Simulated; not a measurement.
```xyz
1
Lattice="11.5683 0.0000 0.0000 0.0000 2.2546 0.0000 -4.5949 0.0000 21.7432" Properties=species:S:1:pos:R:3 pbc="T T T"
Cu    3.4867    1.1273   10.8716
```

Space group P2/m; a cell that goes back to a database of computed crystals (as listed there, or changed since), not necessarily the ambient phase; computed without spin polarisation.

These are results of DFT PBEsol+D3(BJ), scalar-relativistic, plane waves, PAW, not measurements.

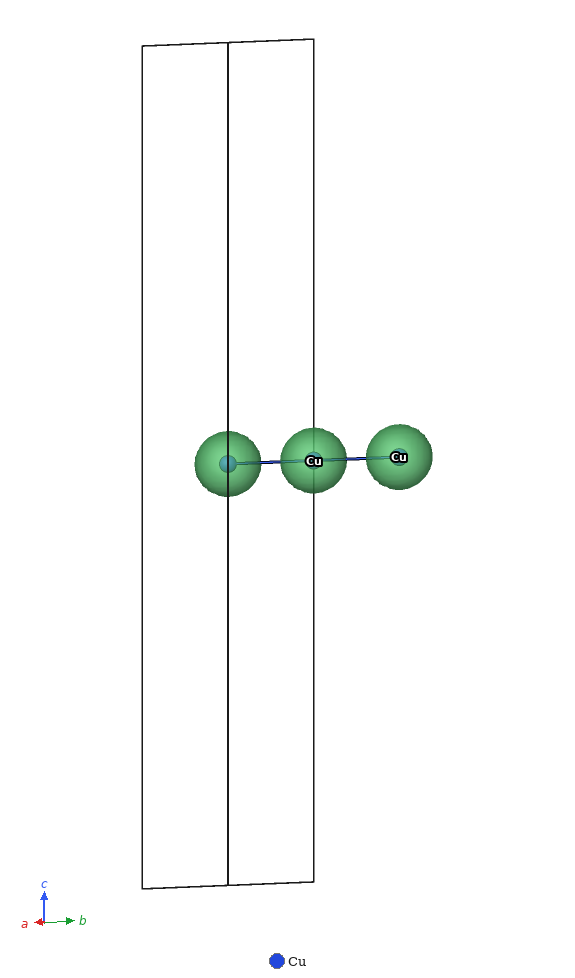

Cu. Isosurface of the valence pseudo-density at 0.8 e/Å³ (green), seen along [110]. Sticks mark near contacts.

Question: Which contacts does the surface bridge?

Answer: At this value the density breaks into separate islands; it holds about 85 % of the electrons treated as valence (semicore included). It bridges none of the near contacts. It is pinched off along the sampled Cu–Cu (2.25 Å) contacts. On the grid the lowest density along these lines, outside the cores, is 0.4 e/Å³ (Cu–Cu, 2.25 Å).

Cost: the PBEsol+D3(BJ) cell relaxation behind this took 65 s (wall time) on one thread of Intel Xeon 6975P-C (Granite Rapids), with a peak memory of 0.92 GiB. The host was shared, so the time is rough. The program was a development build.
